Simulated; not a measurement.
**Run report: NaAl₁₀In₁₀N₂₀ (charge +1), geometry relaxation (part 3 of 3)**

NaAl₁₀In₁₀N₂₀ (defect cell, 41 atoms in the cell, total charge +1); DFT PBE, scalar-relativistic, plane waves, PAW, no spin polarisation; cutoff 420 eV, 2×2×2 k-mesh, Gaussian smearing of 0.01 eV. The structure derives from a Materials Project entry. It belongs to a series of runs on one base structure; here: Na interstitial, charge +1, atoms relaxed at the host's cell.

Trajectory as extended XYZ (Å, eV, eV/Å), 4 frames, from step=1 to step=4:
```
41
Lattice="7.1161 -2.3720 4.6391 -7.1161 2.3720 4.6391 -2.3720 -7.1161 -4.6391" Properties=species:S:1:pos:R:3:forces:R:3 step=1 energy=-70549.95726
Al   -4.7438   -2.3135    2.3805    0.0249   0.0231   0.1181
Al   -0.0125   -2.4480    2.3544    0.0749   0.0203  -0.0115
Al   -2.3593    0.0033    6.9338   -0.0355  -0.0173  -0.0147
Al   -2.3747   -4.7663   -2.3165   -0.0522   0.0022   0.0254
Al    0.0983   -7.2396    2.2103   -0.0610   0.0203   0.0715
Al   -4.8218   -4.7417   -0.0599   -0.0318  -0.0932  -0.0492
Al   -0.0048   -4.7680    0.0056    0.0539   0.0215  -0.0139
Al   -2.3397   -2.4188    4.6576   -0.0505   0.0451   0.0153
Al   -2.4603   -7.2511    4.7550    0.0733   0.0143  -0.0646
Al    2.4216   -2.3358    4.6058    0.0169   0.0408  -0.0706
In   -2.5708   -4.5808    2.0442    0.0173  -0.0798   0.0755
In    2.3524   -4.7693    2.3011    0.0037   0.0235  -0.0412
In   -0.0277   -2.3134    7.0317   -0.0284   0.0958   0.0627
In    0.0022   -7.1341   -2.3146   -0.0032  -0.0670   0.0208
In   -2.3683   -0.0306    2.3629   -0.0023   0.0006   0.0336
In    2.4509   -7.1076   -0.0519    0.0081   0.0050   0.0181
In    0.2054   -4.5813    4.8973   -0.0388  -0.0368  -0.1014
In   -2.4108   -2.3477   -0.0800    0.0191   0.0932  -0.0962
In   -0.0076   -0.0221    4.6280   -0.0036  -0.0466  -0.0274
In   -4.7333   -0.0281    4.6735   -0.0100  -0.0082   0.0363
N     1.1893   -5.6949   -1.1658    0.0159  -0.0836  -0.0365
N    -1.1855   -3.4314    3.4997   -0.0348  -0.0531  -0.0299
N     3.5418   -3.3105    3.4258    0.0088  -0.1143   0.0559
N    -3.5714   -5.6924   -1.1479   -0.0053  -0.0757  -0.0008
N    -5.9033    1.4144    3.5167    0.0088  -0.0684  -0.0252
N    -1.1923   -3.8113   -1.1533   -0.0201   0.0884   0.0179
N    -3.5246   -1.4490    3.5249   -0.0024   0.0842  -0.0587
N     1.1770   -1.4479    3.4760   -0.0084   0.0648   0.0139
N     1.1131   -6.1493    3.4623    0.0340   0.1288   0.0938
N    -3.5036   -6.1866    3.4439   -0.0096   0.1382  -0.0468
N    -3.9682   -3.4212    1.0317    0.3119  -0.1096   0.0964
N     0.9408   -3.5793    1.1556    0.0560  -0.0165  -0.0019
N    -1.4141   -1.2004    5.7950    0.0932  -0.0556   0.0032
N    -8.5380   -3.5854    1.1624    0.1742   0.0983  -0.0003
N     3.4388   -1.2102    5.7297    0.0375   0.0087   0.0410
N     3.8039   -5.9426    1.1791   -0.0874  -0.0199  -0.0141
N     1.5354   -3.3763    5.9362   -0.2303  -0.1835  -0.0844
N    -1.0147   -1.2816    1.2172   -0.0959  -0.0067  -0.0256
N    -0.9638   -5.9644    1.1585   -0.1794   0.1266   0.0110
N    -5.6862   -5.9241    1.1529   -0.0459   0.0280   0.0046
Na   -1.1965   -5.8143    3.4812    0.0044  -0.0360   0.0004
41
Lattice="7.1161 -2.3720 4.6391 -7.1161 2.3720 4.6391 -2.3720 -7.1161 -4.6391" Properties=species:S:1:pos:R:3:forces:R:3 step=2 energy=-70549.97677
Al   -4.7407   -2.3192    2.3785   -0.0148   0.0162   0.0303
Al   -0.0122   -2.4453    2.3504    0.0024   0.0047  -0.0015
Al   -2.3610    0.0000    6.9358   -0.0204   0.0188  -0.0220
Al   -2.3759   -4.7643   -2.3164    0.0061   0.0000   0.0276
Al    0.0974   -7.2314    2.2131   -0.0016  -0.0403   0.0230
Al   -4.8146   -4.7439   -0.0579   -0.0097  -0.0163  -0.0122
Al   -0.0022   -4.7680    0.0007   -0.0001   0.0208  -0.0252
Al   -2.3469   -2.4154    4.6561   -0.0014   0.0019  -0.0032
Al   -2.4549   -7.2451    4.7556    0.0132  -0.0101   0.0016
Al    2.4160   -2.3389    4.6091    0.0120   0.0068  -0.0111
In   -2.5673   -4.5898    2.0537   -0.0143   0.0291  -0.0233
In    2.3522   -4.7671    2.2969    0.0049  -0.0091   0.0055
In   -0.0266   -2.3076    7.0374    0.0241  -0.0367  -0.0169
In    0.0016   -7.1423   -2.3127    0.0093   0.0330  -0.0012
In   -2.3689   -0.0288    2.3634   -0.0031  -0.0099   0.0102
In    2.4460   -7.1118   -0.0478   -0.0071   0.0093  -0.0106
In    0.1991   -4.5815    4.8828    0.0022   0.0261   0.0264
In   -2.4052   -2.3388   -0.0879   -0.0178  -0.0445   0.0388
In   -0.0087   -0.0270    4.6297   -0.0027   0.0058  -0.0157
In   -4.7327   -0.0267    4.6785    0.0122  -0.0045  -0.0254
N     1.1907   -5.7025   -1.1695    0.0013  -0.0406   0.0181
N    -1.1920   -3.4271    3.4940    0.0010  -0.0609  -0.0052
N     3.5378   -3.3130    3.4282    0.0067  -0.0250   0.0018
N    -3.5684   -5.6981   -1.1481   -0.0138  -0.0321  -0.0102
N    -5.8993    1.4146    3.5190   -0.0012   0.0008  -0.0199
N    -1.1925   -3.8063   -1.1540   -0.0034   0.0502   0.0061
N    -3.5283   -1.4422    3.5210   -0.0015   0.0383   0.0015
N     1.1743   -1.4479    3.4781    0.0014   0.0224  -0.0071
N     1.1193   -6.1442    3.4681   -0.0142   0.0677   0.0139
N    -3.5054   -6.1825    3.4439    0.0218   0.0479  -0.0082
N    -3.9453   -3.4297    1.0372    0.1220  -0.0066   0.0114
N     0.9419   -3.5796    1.1534    0.0249   0.0006   0.0079
N    -1.4133   -1.2051    5.7974    0.0333  -0.0079   0.0038
N    -8.5268   -3.5780    1.1634    0.0658   0.0265  -0.0361
N     3.4325   -1.2111    5.7354    0.0144   0.0047   0.0090
N     3.7980   -5.9443    1.1764   -0.0382  -0.0031   0.0003
N     1.5216   -3.3919    5.9299   -0.0788  -0.0339  -0.0148
N    -1.0155   -1.2761    1.2139   -0.0273   0.0067  -0.0126
N    -0.9708   -5.9563    1.1581   -0.0740   0.0245   0.0406
N    -5.6846   -5.9238    1.1546   -0.0292  -0.0031   0.0001
Na   -1.1957   -5.8154    3.4815   -0.0043  -0.0782   0.0049
41
Lattice="7.1161 -2.3720 4.6391 -7.1161 2.3720 4.6391 -2.3720 -7.1161 -4.6391" Properties=species:S:1:pos:R:3:forces:R:3 step=3 energy=-70549.97955
Al   -4.7412   -2.3200    2.3802   -0.0080   0.0051   0.0024
Al   -0.0120   -2.4449    2.3503    0.0094   0.0026  -0.0034
Al   -2.3612    0.0011    6.9335   -0.0025  -0.0022   0.0026
Al   -2.3753   -4.7638   -2.3152   -0.0071   0.0051   0.0076
Al    0.0971   -7.2314    2.2146    0.0018  -0.0255  -0.0003
Al   -4.8141   -4.7422   -0.0579   -0.0090  -0.0120  -0.0027
Al   -0.0037   -4.7662    0.0016    0.0027   0.0075   0.0005
Al   -2.3472   -2.4166    4.6554    0.0051   0.0037   0.0082
Al   -2.4539   -7.2448    4.7559   -0.0172  -0.0181  -0.0003
Al    2.4161   -2.3400    4.6086    0.0125   0.0075  -0.0148
In   -2.5656   -4.5900    2.0558    0.0084  -0.0070   0.0057
In    2.3535   -4.7669    2.2977    0.0021   0.0056  -0.0008
In   -0.0242   -2.3118    7.0345   -0.0111   0.0096  -0.0001
In    0.0028   -7.1378   -2.3134    0.0006  -0.0089  -0.0006
In   -2.3701   -0.0300    2.3638    0.0063   0.0032  -0.0078
In    2.4446   -7.1124   -0.0476    0.0065  -0.0076  -0.0005
In    0.1958   -4.5809    4.8813   -0.0096   0.0072  -0.0092
In   -2.4055   -2.3412   -0.0835   -0.0034   0.0052  -0.0051
In   -0.0090   -0.0264    4.6274    0.0048  -0.0007   0.0108
In   -4.7324   -0.0264    4.6754   -0.0041   0.0025   0.0132
N     1.1905   -5.7039   -1.1662    0.0001  -0.0002  -0.0003
N    -1.1923   -3.4306    3.4927    0.0014  -0.0046   0.0042
N     3.5405   -3.3149    3.4293   -0.0035  -0.0008   0.0016
N    -3.5704   -5.6997   -1.1498    0.0038   0.0031  -0.0051
N    -5.9008    1.4125    3.5167    0.0098   0.0170  -0.0046
N    -1.1933   -3.8023   -1.1528    0.0046  -0.0075  -0.0028
N    -3.5286   -1.4405    3.5212   -0.0053  -0.0013  -0.0022
N     1.1760   -1.4457    3.4764   -0.0026   0.0055   0.0002
N     1.1185   -6.1392    3.4699   -0.0035   0.0099   0.0051
N    -3.5046   -6.1798    3.4426    0.0057   0.0167   0.0051
N    -3.9377   -3.4316    1.0410   -0.0039   0.0163  -0.0137
N     0.9441   -3.5790    1.1538    0.0042   0.0020  -0.0011
N    -1.4107   -1.2066    5.7968    0.0032   0.0010  -0.0064
N    -8.5226   -3.5741    1.1610    0.0104  -0.0003  -0.0095
N     3.4320   -1.2117    5.7367   -0.0079   0.0028   0.0057
N     3.7958   -5.9453    1.1764   -0.0063   0.0017  -0.0025
N     1.5177   -3.3973    5.9264    0.0125   0.0061   0.0171
N    -1.0167   -1.2754    1.2138    0.0065   0.0110   0.0006
N    -0.9759   -5.9538    1.1611   -0.0134   0.0045   0.0018
N    -5.6870   -5.9225    1.1531   -0.0003  -0.0047   0.0033
Na   -1.1960   -5.8192    3.4818   -0.0035  -0.0608  -0.0021
41
Lattice="7.1161 -2.3720 4.6391 -7.1161 2.3720 4.6391 -2.3720 -7.1161 -4.6391" Properties=species:S:1:pos:R:3:forces:R:3 step=4 energy=-70549.97999
Al   -4.7424   -2.3193    2.3794    0.0000  -0.0011   0.0005
Al   -0.0112   -2.4439    2.3507    0.0053  -0.0001  -0.0033
Al   -2.3608    0.0016    6.9338   -0.0004   0.0012   0.0019
Al   -2.3756   -4.7635   -2.3153    0.0005  -0.0016  -0.0021
Al    0.0989   -7.2344    2.2136   -0.0088   0.0098   0.0100
Al   -4.8144   -4.7426   -0.0573    0.0002   0.0009  -0.0022
Al   -0.0034   -4.7657    0.0019   -0.0011  -0.0018   0.0016
Al   -2.3473   -2.4151    4.6558   -0.0046  -0.0003   0.0047
Al   -2.4563   -7.2465    4.7566    0.0082   0.0065  -0.0067
Al    2.4167   -2.3396    4.6071   -0.0011  -0.0011  -0.0003
In   -2.5629   -4.5880    2.0592   -0.0047   0.0023  -0.0041
In    2.3532   -4.7668    2.2982   -0.0024  -0.0022   0.0007
In   -0.0250   -2.3115    7.0339    0.0009   0.0002   0.0015
In    0.0028   -7.1372   -2.3142   -0.0013   0.0019   0.0002
In   -2.3695   -0.0301    2.3641   -0.0001   0.0012  -0.0007
In    2.4450   -7.1120   -0.0477    0.0027  -0.0022  -0.0010
In    0.1926   -4.5788    4.8782    0.0045   0.0028   0.0031
In   -2.4062   -2.3417   -0.0841    0.0006   0.0000   0.0006
In   -0.0082   -0.0248    4.6287    0.0016   0.0024   0.0009
In   -4.7326   -0.0266    4.6770   -0.0010   0.0022  -0.0014
N     1.1903   -5.7037   -1.1662    0.0010  -0.0004   0.0019
N    -1.1922   -3.4298    3.4931    0.0000  -0.0050  -0.0001
N     3.5406   -3.3149    3.4288    0.0007   0.0010  -0.0006
N    -3.5703   -5.6994   -1.1499   -0.0009  -0.0006  -0.0019
N    -5.9002    1.4112    3.5166   -0.0017  -0.0038   0.0007
N    -1.1929   -3.8027   -1.1532    0.0001   0.0000  -0.0007
N    -3.5294   -1.4401    3.5210    0.0001  -0.0019  -0.0009
N     1.1761   -1.4440    3.4765   -0.0009  -0.0030   0.0000
N     1.1180   -6.1394    3.4702    0.0032  -0.0003  -0.0024
N    -3.5042   -6.1788    3.4431   -0.0016  -0.0001   0.0026
N    -3.9371   -3.4314    1.0410    0.0034  -0.0004   0.0021
N     0.9442   -3.5786    1.1544   -0.0010   0.0009   0.0032
N    -1.4104   -1.2054    5.7964   -0.0004  -0.0004  -0.0016
N    -8.5227   -3.5742    1.1598   -0.0033  -0.0005   0.0005
N     3.4328   -1.2128    5.7359    0.0043  -0.0026  -0.0044
N     3.7955   -5.9444    1.1764    0.0007   0.0005  -0.0013
N     1.5171   -3.3970    5.9255   -0.0004   0.0011  -0.0028
N    -1.0172   -1.2759    1.2143   -0.0038  -0.0036   0.0035
N    -0.9757   -5.9534    1.1622    0.0019  -0.0004  -0.0012
N    -5.6870   -5.9228    1.1537   -0.0002  -0.0013   0.0012
Na   -1.1958   -5.8292    3.4814    0.0001  -0.0001  -0.0014
```

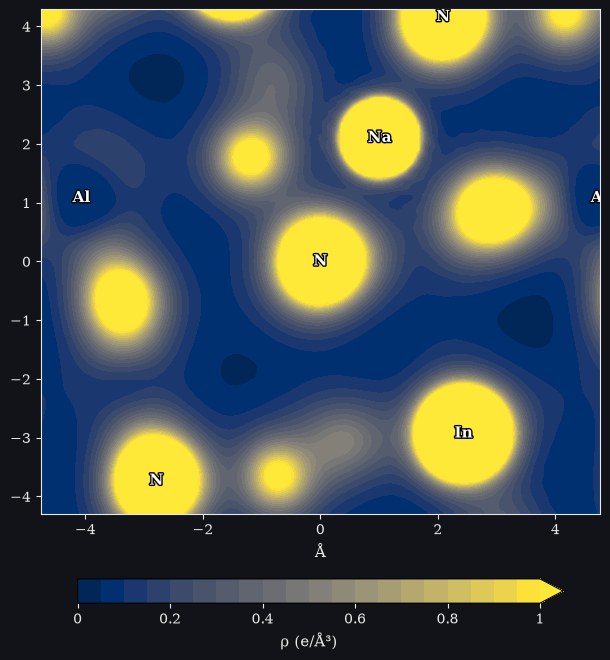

Fig. 1: Valence charge density (pseudo) on the (001) plane of the calculation cell. The section cuts through Al, In, N and Na sites. Away from the nuclei the density in this plane falls to 0.03 e/Å³ at its lowest. The fields are those of the smooth PAW valence density.

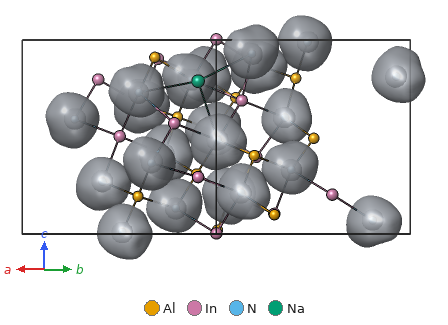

Fig. 2: Isosurface of the ELF at 0.65 (grey), seen along [110]. Core shells and regions of very low density are left out. Sticks mark near contacts. The outline is the calculation cell. Values along some short contacts: Al–N (1.84 Å): the ELF peaks at about 0.90 between the atoms (a polar covalent bond). In–N (2.06 Å): the ELF is about 0.25 at the midpoint.

Results in brief:

```tsv
quantity	value
outcome	converged
electrons treated	268
free energy	−70549.9800 eV
Fermi energy	9.656 eV
gap on the k-point mesh	2.43 eV
final volume	522.05 Å³
largest force (length of the vector) at the end	0.017 eV/Å
hardware	4 threads of Arm Neoverse V1, 24 GiB of memory available, shared host
wall time	95 s (CPU time 6.2 min)
peak memory	2 GiB
```

Notes:

The cell is charged and computed with a neutralising background, so its energy and pressure depend on the cell and aren't those of a real crystal.
